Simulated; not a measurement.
System: ZnS, space group P6_3mc (No. 186).

The given structure:
```yaml
crystal:
  lattice:
    - [3.81100, 0.00000, 0.00000]
    - [-1.90550, 3.30042, 0.00000]
    - [0.00000, 0.00000, 6.23400]
  atoms:
    - { symbol: Zn, position: [0.33333, 0.66667, 0.00000] }
    - { symbol: Zn, position: [0.66667, 0.33333, 0.50000] }
    - { symbol: S, position: [0.33333, 0.66667, 0.38500] }
    - { symbol: S, position: [0.66667, 0.33333, 0.88500] }
```

How it was computed, with an electronic-structure code: one atom of a crystal moved over a plane, all else fixed, by plane-wave density functional theory with PAW datasets, free energies less that of the undisturbed cell. Level: PBE, no spin polarisation.

```tsv
setting	value
wave cutoff	420 eV
k mesh	12×12×6
occupations	Fermi–Dirac
smearing width	0.02 eV
k shift	(0, 0, 0) (mesh steps)
start	as given
moved atom	1
direction 1	(1, 0, 0) (Cartesian unit vector)
direction 2	(0, 0, 1) (Cartesian unit vector)
```

Describe the result: the map of the energy change over displacement d2 and displacement d1. The grid: displacement d2 −0.6, −0.3, 0, 0.3, 0.6 Å; displacement d1 −0.6, −0.3, 0, 0.3, 0.6 Å.

At the origin the energy is lower than all eight neighbouring grid points, so a minimum lies at or close to the given structure. The energy change is least, 0.00 eV/cell, at displacement d2 of 0 Å and displacement d1 of 0 Å, and largest, 3.64 eV/cell, at displacement d2 of −0.6 Å and displacement d1 of −0.6 Å (and at equivalent points).

Energy change (eV/cell); rows displacement d1 (Å), columns displacement d2 (Å):
```tsv
	-0.6	-0.3	0	0.3	0.6
-0.6	3.64	2.73	1.57	0.97	1.90
-0.3	1.23	0.78	0.33	0.44	2.23
0	0.61	0.27	0.00	0.32	2.42
0.3	1.23	0.78	0.33	0.44	2.23
0.6	3.64	2.73	1.57	0.97	1.90
```

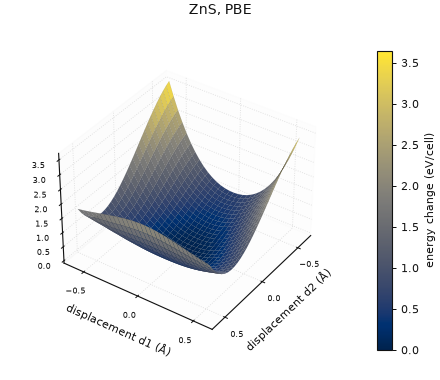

Note: reference crystal is not relaxed.

Timing: 15 of the runs behind this (PBE single point; inputs of 4 atoms) needed 5.1 to 37 s of wall time each (median 31 s), on one thread of Intel Xeon 6975P-C (Granite Rapids). Launch command: `dft run input.yaml --threads 1 --pin off --max-ram 2560MiB --backend cpu --events-out ev --progress --plain --runs-dir out`. The hosts were shared, so the times are rough. The program was a development build.
